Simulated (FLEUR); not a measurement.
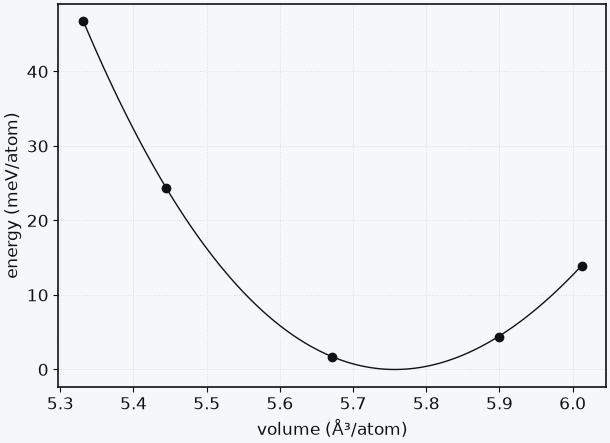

The plot gives the computed energy against volume.

How it was computed, with FLEUR MaX-R8.1 (later development tree): all-electron LAPW DFT, no spin polarisation; energies at scaled volumes of the given cell, shape and fractions fixed, counted from the fit's minimum, third-order Birch-Murnaghan fit. Level: revPBE.

Question: For which of these solids was it computed?
A. Al, Fm-3m (No. 225)
B. HfS₂, P-3m1 (No. 164)
C. C, Fd-3m (No. 227)

Answer: C, C: energy from 1.71 meV/atom to 46.73 meV/atom, V0 5.757 Å³/atom, B0 423 GPa. The others give: Al, energy from 0.34 meV/atom to 21.56 meV/atom, V0 16.76 Å³/atom, B0 77.2 GPa; HfS₂, energy from 0.00 meV/atom to 70.67 meV/atom, V0 24.08 Å³/atom, B0 86.3 GPa.

For HfS₂, limits of the calculation: the atomic fractions, and in a volume scan the shape, are frozen while scaling, which makes layered, chain and framework solids too stiff.
